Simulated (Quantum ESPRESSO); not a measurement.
**Run report: Sn$_{2}$S$_{3}$, band-structure run (part 2 of 2)**

Sn$_{2}$S$_{3}$ (Cmmm, 5 atoms in the cell); Kohn-Sham DFT of a periodic cell, vdW-DF, PseudoDojo 0.4 SR PBEsol stringent, no spin polarisation (Quantum ESPRESSO 7.5); cutoff 1387.78 eV, 5×5×3 k-mesh, Gaussian smearing of 0.1 eV. The structure was made by a generator; it need not be a known phase.

## File pp_density.out
```
This program is part of the open-source Quantum ESPRESSO suite
     for quantum simulation of materials; please cite
         "P. Giannozzi et al., J. Phys.:Condens. Matter 21 395502 (2009);
         "P. Giannozzi et al., J. Phys.:Condens. Matter 29 465901 (2017);
         "P. Giannozzi et al., J. Chem. Phys. 152 154105 (2020);
          URL
     in publications or presentations arising from this work. More details at

     ./tmp/pwscf.save/

     IMPORTANT: XC functional enforced from input :
     Exchange-correlation= VDW-DF
                           (   1   4   4   0   1   0   0)
     Any further DFT definition will be discarded
     Please, verify this is what you really want

     G-vector sticks info
     --------------------
     sticks:   dense  smooth     PW     G-vecs:    dense   smooth      PW
     Sum        1869    1869    529               123191   123191   18341

     Using Slab Decomposition

     %%%%%%%%%%%%%%%%%%%%%%%%%%%%%%%%%%%%%%%%%%%%%%%%%%%%%%%%%%%%%%%%%%%%%%%%
     %                                                                      %
     % You are using vdW-DF, which was implemented by the Thonhauser group. %
     % Please cite the following two papers that made this development      %
     % possible and the two reviews that describe the various versions:     %
     %                                                                      %
     %   T. Thonhauser et al., PRL 115, 136402 (2015).                      %
     %   T. Thonhauser et al., PRB 76, 125112 (2007).                       %
     %   K. Berland et al., Rep. Prog. Phys. 78, 066501 (2015).             %
     %   D.C. Langreth et al., J. Phys.: Condens. Matter 21, 084203 (2009). %
     %                                                                      %
     % If you are calculating stress with vdW-DF, please also cite:         %
     %                                                                      %
     %   R. Sabatini et al., J. Phys.: Condens. Matter 24, 424209 (2012).   %
     %                                                                      %
     %%%%%%%%%%%%%%%%%%%%%%%%%%%%%%%%%%%%%%%%%%%%%%%%%%%%%%%%%%%%%%%%%%%%%%%%

     %%%%%%%%%%%%%%%%%%%%%%%%%%%%%%%%%%%%%%%%%%%%%%%%%%%%%%%%%%%%%%%%%%%%%%%%
     %                                                                      %
     %  vdW-DF NEWS:                                                        %
     %                                                                      %
     %  * vdW-DF3 is now available. DOI: 10.1021/acs.jctc.0c00471           %
     %    use with input_dft = 'vdW-DF3-opt1' or 'vdW-DF3-opt2'             %
     %                                                                      %
     %  * Unscreened and range-separated hybrid vdW-DF-cx functionals       %
     %    DOI: 10.1063/1.4986522 and 10.1088/1361-648X/ac2ad2               %
     %    use with input_dft = 'vdW-DF-cx0'    and 'vdW-DF-ahcx'            %
     %  * Unscreened and range-separated hybrid vdW-DF2-b86r functionals    %
     %    DOI: 10.1063/1.4986522 and DOI: 10.1103/PhysRevX.12.041003        %
     %    use with input_dft = 'vdW-DF2-br0' and 'vdW-DF2-ahbr'             %
     %                                                                      %
     %%%%%%%%%%%%%%%%%%%%%%%%%%%%%%%%%%%%%%%%%%%%%%%%%%%%%%%%%%%%%%%%%%%%%%%%

     Calling punch_plot, plot_num =   0
     Writing data to file  density.dat
     Reading data from file  density.dat

     Writing data to be plotted to file density.cube
     Plot Type: 3D                     Output format: Gaussian cube

=------------------------------------------------------------------------------=
   JOB DONE.
=------------------------------------------------------------------------------=
```

## File pp_potential.out
```
This program is part of the open-source Quantum ESPRESSO suite
     for quantum simulation of materials; please cite
         "P. Giannozzi et al., J. Phys.:Condens. Matter 21 395502 (2009);
         "P. Giannozzi et al., J. Phys.:Condens. Matter 29 465901 (2017);
         "P. Giannozzi et al., J. Chem. Phys. 152 154105 (2020);
          URL
     in publications or presentations arising from this work. More details at

     ./tmp/pwscf.save/

     IMPORTANT: XC functional enforced from input :
     Exchange-correlation= VDW-DF
                           (   1   4   4   0   1   0   0)
     Any further DFT definition will be discarded
     Please, verify this is what you really want

     G-vector sticks info
     --------------------
     sticks:   dense  smooth     PW     G-vecs:    dense   smooth      PW
     Sum        1869    1869    529               123191   123191   18341

     Using Slab Decomposition

     %%%%%%%%%%%%%%%%%%%%%%%%%%%%%%%%%%%%%%%%%%%%%%%%%%%%%%%%%%%%%%%%%%%%%%%%
     %                                                                      %
     % You are using vdW-DF, which was implemented by the Thonhauser group. %
     % Please cite the following two papers that made this development      %
     % possible and the two reviews that describe the various versions:     %
     %                                                                      %
     %   T. Thonhauser et al., PRL 115, 136402 (2015).                      %
     %   T. Thonhauser et al., PRB 76, 125112 (2007).                       %
     %   K. Berland et al., Rep. Prog. Phys. 78, 066501 (2015).             %
     %   D.C. Langreth et al., J. Phys.: Condens. Matter 21, 084203 (2009). %
     %                                                                      %
     % If you are calculating stress with vdW-DF, please also cite:         %
     %                                                                      %
     %   R. Sabatini et al., J. Phys.: Condens. Matter 24, 424209 (2012).   %
     %                                                                      %
     %%%%%%%%%%%%%%%%%%%%%%%%%%%%%%%%%%%%%%%%%%%%%%%%%%%%%%%%%%%%%%%%%%%%%%%%

     %%%%%%%%%%%%%%%%%%%%%%%%%%%%%%%%%%%%%%%%%%%%%%%%%%%%%%%%%%%%%%%%%%%%%%%%
     %                                                                      %
     %  vdW-DF NEWS:                                                        %
     %                                                                      %
     %  * vdW-DF3 is now available. DOI: 10.1021/acs.jctc.0c00471           %
     %    use with input_dft = 'vdW-DF3-opt1' or 'vdW-DF3-opt2'             %
     %                                                                      %
     %  * Unscreened and range-separated hybrid vdW-DF-cx functionals       %
     %    DOI: 10.1063/1.4986522 and 10.1088/1361-648X/ac2ad2               %
     %    use with input_dft = 'vdW-DF-cx0'    and 'vdW-DF-ahcx'            %
     %  * Unscreened and range-separated hybrid vdW-DF2-b86r functionals    %
     %    DOI: 10.1063/1.4986522 and DOI: 10.1103/PhysRevX.12.041003        %
     %    use with input_dft = 'vdW-DF2-br0' and 'vdW-DF2-ahbr'             %
     %                                                                      %
     %%%%%%%%%%%%%%%%%%%%%%%%%%%%%%%%%%%%%%%%%%%%%%%%%%%%%%%%%%%%%%%%%%%%%%%%

     Calling punch_plot, plot_num =  11
     Writing data to file  potential.dat
     Reading data from file  potential.dat

     Writing data to be plotted to file potential.cube
     Plot Type: 3D                     Output format: Gaussian cube

=------------------------------------------------------------------------------=
   JOB DONE.
=------------------------------------------------------------------------------=
```

## File pp_elf.out
```
This program is part of the open-source Quantum ESPRESSO suite
     for quantum simulation of materials; please cite
         "P. Giannozzi et al., J. Phys.:Condens. Matter 21 395502 (2009);
         "P. Giannozzi et al., J. Phys.:Condens. Matter 29 465901 (2017);
         "P. Giannozzi et al., J. Chem. Phys. 152 154105 (2020);
          URL
     in publications or presentations arising from this work. More details at

     ./tmp/pwscf.save/

     IMPORTANT: XC functional enforced from input :
     Exchange-correlation= VDW-DF
                           (   1   4   4   0   1   0   0)
     Any further DFT definition will be discarded
     Please, verify this is what you really want

     G-vector sticks info
     --------------------
     sticks:   dense  smooth     PW     G-vecs:    dense   smooth      PW
     Sum        1869    1869    529               123191   123191   18341

     Using Slab Decomposition

     %%%%%%%%%%%%%%%%%%%%%%%%%%%%%%%%%%%%%%%%%%%%%%%%%%%%%%%%%%%%%%%%%%%%%%%%
     %                                                                      %
     % You are using vdW-DF, which was implemented by the Thonhauser group. %
     % Please cite the following two papers that made this development      %
     % possible and the two reviews that describe the various versions:     %
     %                                                                      %
     %   T. Thonhauser et al., PRL 115, 136402 (2015).                      %
     %   T. Thonhauser et al., PRB 76, 125112 (2007).                       %
     %   K. Berland et al., Rep. Prog. Phys. 78, 066501 (2015).             %
     %   D.C. Langreth et al., J. Phys.: Condens. Matter 21, 084203 (2009). %
     %                                                                      %
     % If you are calculating stress with vdW-DF, please also cite:         %
     %                                                                      %
     %   R. Sabatini et al., J. Phys.: Condens. Matter 24, 424209 (2012).   %
     %                                                                      %
     %%%%%%%%%%%%%%%%%%%%%%%%%%%%%%%%%%%%%%%%%%%%%%%%%%%%%%%%%%%%%%%%%%%%%%%%

     %%%%%%%%%%%%%%%%%%%%%%%%%%%%%%%%%%%%%%%%%%%%%%%%%%%%%%%%%%%%%%%%%%%%%%%%
     %                                                                      %
     %  vdW-DF NEWS:                                                        %
     %                                                                      %
     %  * vdW-DF3 is now available. DOI: 10.1021/acs.jctc.0c00471           %
     %    use with input_dft = 'vdW-DF3-opt1' or 'vdW-DF3-opt2'             %
     %                                                                      %
     %  * Unscreened and range-separated hybrid vdW-DF-cx functionals       %
     %    DOI: 10.1063/1.4986522 and 10.1088/1361-648X/ac2ad2               %
     %    use with input_dft = 'vdW-DF-cx0'    and 'vdW-DF-ahcx'            %
     %  * Unscreened and range-separated hybrid vdW-DF2-b86r functionals    %
     %    DOI: 10.1063/1.4986522 and DOI: 10.1103/PhysRevX.12.041003        %
     %    use with input_dft = 'vdW-DF2-br0' and 'vdW-DF2-ahbr'             %
     %                                                                      %
     %%%%%%%%%%%%%%%%%%%%%%%%%%%%%%%%%%%%%%%%%%%%%%%%%%%%%%%%%%%%%%%%%%%%%%%%

     Calling punch_plot, plot_num =   8
     Message from routine do_elf_kin:
     elf/kin + US not fully implemented
     Writing data to file  elf.dat
     Reading data from file  elf.dat

     Writing data to be plotted to file elf.cube
     Plot Type: 3D                     Output format: Gaussian cube

=------------------------------------------------------------------------------=
   JOB DONE.
=------------------------------------------------------------------------------=
```

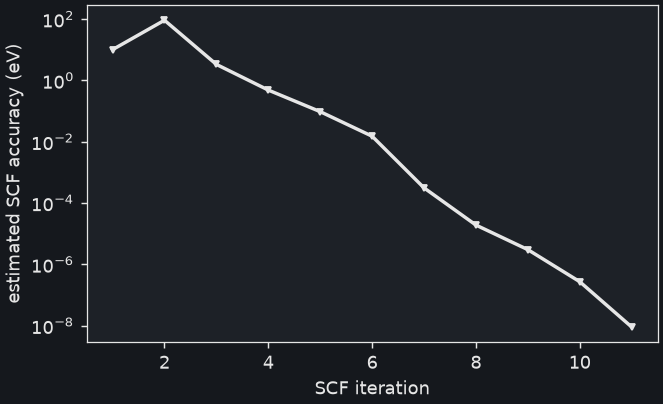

*Convergence of the self-consistent field: estimated SCF accuracy against the iteration.*

The field takes 11 iterations in all.

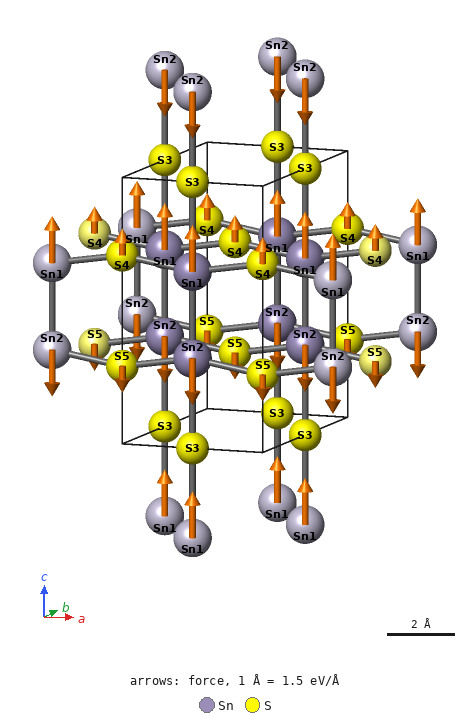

*Forces on the atoms as orange arrows (ball-and-stick view of the cell 2 times as large as that of the calculation, set on its symmetry axes, seen slightly off an axis; neighbours outside the cell are drawn fainter; atoms are numbered from 1 in the order of the input).*

The largest act on Sn1, Sn2 (2.14 eV/Å); S4, S5 (1.22 eV/Å). The geometry is not a stationary point of this energy.

The run was set up as follows.

## Input
```
&CONTROL
  calculation = 'scf'
  prefix = 'pwscf'
  outdir = './tmp'
  pseudo_dir = './pseudo'
  tprnfor = .true.
  tstress = .true.
  disk_io = 'low'
/
&SYSTEM
  ibrav = 0
  nat = 5
  ntyp = 2
  ecutwfc = 102
  nbnd = 42
  input_dft = 'vdw-df'
  occupations = 'smearing'
  smearing = 'gaussian'
  degauss = 0.00734986
/
&ELECTRONS
  conv_thr = 1d-09
  electron_maxstep = 120
  mixing_beta = 0.5
/
ATOMIC_SPECIES
Sn   118.7100 Sn.upf
S     32.0600 S.upf
CELL_PARAMETERS angstrom
   2.2653360000   -3.5592507700    0.0000000000
   2.2653360000    3.5592507700    0.0000000000
   0.0000000000    0.0000000000    8.1305761700
ATOMIC_POSITIONS crystal
Sn     0.5000000000    0.5000000000    0.6632823200
Sn     0.5000000000    0.5000000000    0.3367176800
S      0.5000000000    0.5000000000    0.0000000000
S      0.0000000000    0.0000000000    0.7081958500
S      0.0000000000    0.0000000000    0.2918041500
K_POINTS automatic
5 5 3 0 0 0
```

## File pp_density.in
```
&INPUTPP
  prefix = 'pwscf'
  outdir = './tmp'
  filplot = 'density.dat'
  plot_num = 0
/
&PLOT
  nfile = 1
  filepp(1) = 'density.dat'
  iflag = 3
  output_format = 6
  fileout = 'density.cube'
/
```

## File pp_potential.in
```
&INPUTPP
  prefix = 'pwscf'
  outdir = './tmp'
  filplot = 'potential.dat'
  plot_num = 11
/
&PLOT
  nfile = 1
  filepp(1) = 'potential.dat'
  iflag = 3
  output_format = 6
  fileout = 'potential.cube'
/
```

## File pp_elf.in
```
&INPUTPP
  prefix = 'pwscf'
  outdir = './tmp'
  filplot = 'elf.dat'
  plot_num = 8
/
&PLOT
  nfile = 1
  filepp(1) = 'elf.dat'
  iflag = 3
  output_format = 6
  fileout = 'elf.cube'
/
```

## File bands.in
```
&CONTROL
  calculation = 'bands'
  prefix = 'pwscf'
  outdir = './tmp'
  pseudo_dir = './pseudo'
  disk_io = 'low'
  verbosity = 'high'
/
&SYSTEM
  ibrav = 0
  nat = 5
  ntyp = 2
  ecutwfc = 102
  nbnd = 42
  input_dft = 'vdw-df'
  occupations = 'smearing'
  smearing = 'gaussian'
  degauss = 0.00734986
/
&ELECTRONS
  conv_thr = 1d-08
  electron_maxstep = 120
  mixing_beta = 0.5
  diago_full_acc = .true.
/
ATOMIC_SPECIES
Sn   118.7100 Sn.upf
S     32.0600 S.upf
CELL_PARAMETERS angstrom
   2.2653360000   -3.5592507700    0.0000000000
   2.2653360000    3.5592507700    0.0000000000
   0.0000000000    0.0000000000    8.1305761700
ATOMIC_POSITIONS crystal
Sn     0.5000000000    0.5000000000    0.6632823200
Sn     0.5000000000    0.5000000000    0.3367176800
S      0.5000000000    0.5000000000    0.0000000000
S      0.0000000000    0.0000000000    0.7081958500
S      0.0000000000    0.0000000000    0.2918041500
K_POINTS crystal
60
 0.0000000000  0.0000000000  0.0000000000 1
 0.0501816710  0.0501816710  0.0000000000 1
 0.1003633420  0.1003633420  0.0000000000 1
 0.1505450129  0.1505450129  0.0000000000 1
 0.2007266839  0.2007266839  0.0000000000 1
 0.2509083549  0.2509083549  0.0000000000 1
 0.3010900259  0.3010900259  0.0000000000 1
 0.3512716968  0.3512716968  0.0000000000 1
 0.2634537726  0.3884537726  0.0000000000 1
 0.1756358484  0.4256358484  0.0000000000 1
 0.0878179242  0.4628179242  0.0000000000 1
 0.0000000000  0.5000000000  0.0000000000 1
 0.0000000000  0.5000000000  0.2500000000 1
 0.0000000000  0.5000000000  0.5000000000 1
 0.0878179242  0.4628179242  0.5000000000 1
 0.1756358484  0.4256358484  0.5000000000 1
 0.2634537726  0.3884537726  0.5000000000 1
 0.3512716968  0.3512716968  0.5000000000 1
 0.3073627347  0.3073627347  0.5000000000 1
 0.2634537726  0.2634537726  0.5000000000 1
 0.2195448105  0.2195448105  0.5000000000 1
 0.1756358484  0.1756358484  0.5000000000 1
 0.1317268863  0.1317268863  0.5000000000 1
 0.0878179242  0.0878179242  0.5000000000 1
 0.0439089621  0.0439089621  0.5000000000 1
 0.0000000000  0.0000000000  0.5000000000 1
 0.0000000000  0.0000000000  0.3333333333 1
 0.0000000000  0.0000000000  0.1666666667 1
 0.0000000000  0.0000000000  0.0000000000 1
-0.0714285714  0.0714285714  0.0000000000 1
-0.1428571429  0.1428571429  0.0000000000 1
-0.2142857143  0.2142857143  0.0000000000 1
-0.2857142857  0.2857142857  0.0000000000 1
-0.3571428571  0.3571428571  0.0000000000 1
-0.4285714286  0.4285714286  0.0000000000 1
-0.5000000000  0.5000000000  0.0000000000 1
-0.4504238989  0.5495761011  0.0000000000 1
-0.4008477979  0.5991522021  0.0000000000 1
-0.3512716968  0.6487283032  0.0000000000 1
-0.3512716968  0.6487283032  0.1666666667 1
-0.3512716968  0.6487283032  0.3333333333 1
-0.3512716968  0.6487283032  0.5000000000 1
-0.3884537726  0.6115462274  0.5000000000 1
-0.4256358484  0.5743641516  0.5000000000 1
-0.4628179242  0.5371820758  0.5000000000 1
-0.5000000000  0.5000000000  0.5000000000 1
-0.5000000000  0.5000000000  0.3750000000 1
-0.5000000000  0.5000000000  0.2500000000 1
-0.5000000000  0.5000000000  0.1250000000 1
-0.5000000000  0.5000000000  0.0000000000 1
 0.0000000000  0.0000000000  0.5000000000 1
-0.0555555556  0.0555555556  0.5000000000 1
-0.1111111111  0.1111111111  0.5000000000 1
-0.1666666667  0.1666666667  0.5000000000 1
-0.2222222222  0.2222222222  0.5000000000 1
-0.2777777778  0.2777777778  0.5000000000 1
-0.3333333333  0.3333333333  0.5000000000 1
-0.3888888889  0.3888888889  0.5000000000 1
-0.4444444444  0.4444444444  0.5000000000 1
-0.5000000000  0.5000000000  0.5000000000 1
```

Command:
```bash
OMP_NUM_THREADS=1 pw.x -in pw.in > pw.out
OMP_NUM_THREADS=1 pp.x -in pp_density.in > pp_density.out
OMP_NUM_THREADS=1 pp.x -in pp_potential.in > pp_potential.out
OMP_NUM_THREADS=1 pp.x -in pp_elf.in > pp_elf.out
OMP_NUM_THREADS=1 pw.x -in bands.in > bands.out
```

## Results in brief

```json
{"quantity": "outcome", "value": "converged"}
{"quantity": "space group (tolerance 0.01 Å)", "value": "Cmmm (65)"}
{"quantity": "electrons treated", "value": "62"}
{"quantity": "free energy", "value": "−12983.4967 eV"}
{"quantity": "Fermi energy", "value": "7.089 eV"}
{"quantity": "gap on the k-point mesh", "value": "none (metallic)"}
{"quantity": "pressure", "value": "13.68 GPa"}
{"quantity": "largest force (length of the vector)", "value": "2.142 eV/Å"}
{"quantity": "hardware", "value": "1 thread of Intel Xeon (Granite Rapids), 16 GiB of memory available, shared host"}
{"quantity": "wall time", "value": "12 min"}
{"quantity": "peak memory", "value": "0.71 GiB"}
```

## Notes

Further notes kept with the run: potentials made for another functional. Points of doubt noted for this run: coarse mesh; potentials made for another functional.
